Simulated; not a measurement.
Here is a crystal structure:

```
Zn Se
1.0
     4.00760    0.00000    0.00000
     0.00000    4.00760    0.00000
     0.00000    0.00000    5.66760
Zn Se
2 2
Cartesian
  0.0000 0.0000 0.0000
  2.0038 2.0038 2.8338
  2.0038 0.0000 0.9669
  0.0000 2.0038 3.8007
```

Give a crystallographic description of this input.

Its composition is ZnSe. The symmetry is that of Imm2 (No. 44), on a body-centred orthorhombic lattice. One cell contains 2 Zn, 2 Se, 4 atoms in all. Zn bonds to four Se in a distorted tetrahedral arrangement at 2.22 to 2.74 Å. Each Se atom is coordinated by four Zn in a distorted tetrahedral arrangement at 2.22 to 2.74 Å. The bonds build a three-dimensional framework.

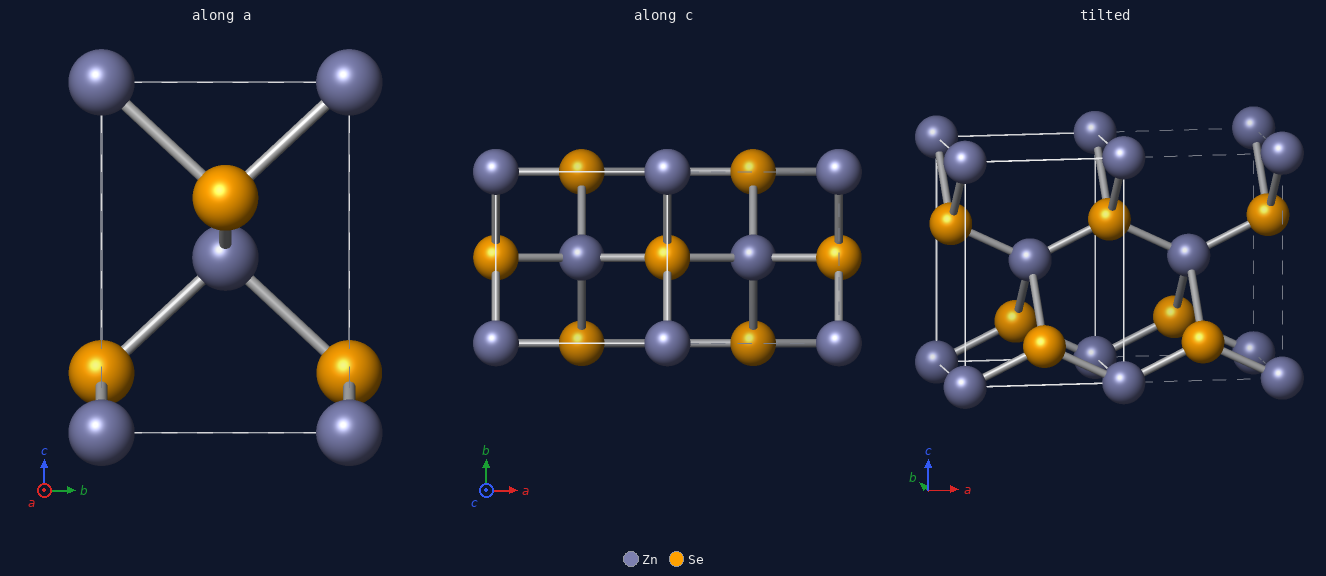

Ball-and-stick drawing of the structure, looking along the a axis, along the c axis and slightly off an axis. The solid frame is a single conventional unit cell within a 2×1×1 block.

The structure was taken from a structure as deposited in the Crystallography Open Database. The cell was then strained or its atoms displaced on purpose. The program was used for an electronic-structure calculation on it.

At this level of theory the cell isn't at rest (force components up to 2.1 eV/Å), so its distances can differ from those at equilibrium, the more so the softer the solid.

Timing: the LDA single point behind this (2 atoms in its input) took 9.1 s of wall time on one thread of Arm Neoverse V2, with a peak memory of 0.37 GiB. Launch command: `dft run input.yaml --threads 1 --pin off --max-ram 2560MiB --backend cpu --events-out ev --progress --plain --runs-dir out`. The host was shared with other jobs. The program was a development build.
